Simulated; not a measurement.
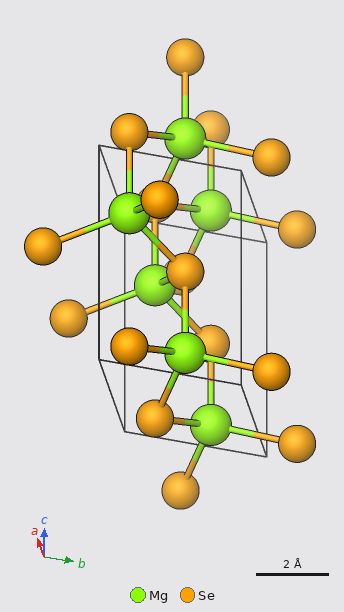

The starting point is a symmetric starting cell of MgSe. Style: ball-and-stick. Shown: the cell of the calculation, repeated 2 × 1 × 1 with one cell outlined, from a free direction.

Computed with DFT PBEsol, scalar-relativistic, plane waves, PAW. Set-up: plane-wave cutoff 420 eV; k-point mesh 9 × 9 × 4; occupations gaussian; smearing width 0.02 eV; no spin polarisation.

Change: The cell is strained by +1.2 % along c and +4.2 % across it (volume +9.7 %) and atoms are displaced by 0.10 Å relative to the cell. No relaxation follows. The starting cell wasn't computed here and needn't be at equilibrium, so the pressure needn't be due to the change alone.

Predict the response.

The pressure is −3.8 GPa (not all of it need come from the change, since the unchanged cell can be under pressure at this level too). The principal stresses (compression positive) are −4.7 GPa along c and −3.4 GPa across it. The largest forces, 0.39 eV/Å, act on Mg and Se. The forces point straight back along the displacements (cosine −1.00). Near-neighbour distances before and after: Mg–Se 2.576 → 2.617 to 2.811 Å. The space group stays P6_3mc (No. 186).

Drawn alike, the variant:

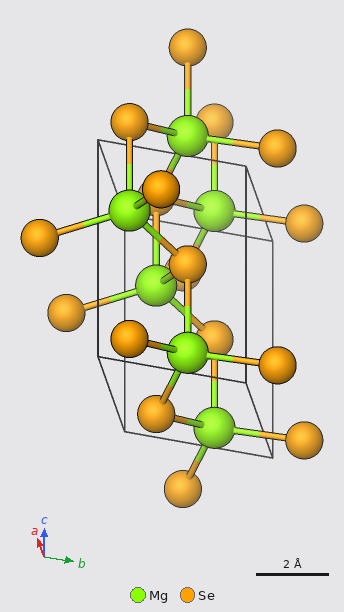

Time and hardware: the PBEsol single point behind this (4 atoms in its input) took 25 s on one thread (processor not recorded). The command was `dft run input.yaml --threads 1 --pin off --max-ram 1331MiB --backend cpu --events-out ev --progress --plain --runs-dir out`. The program was a development build.
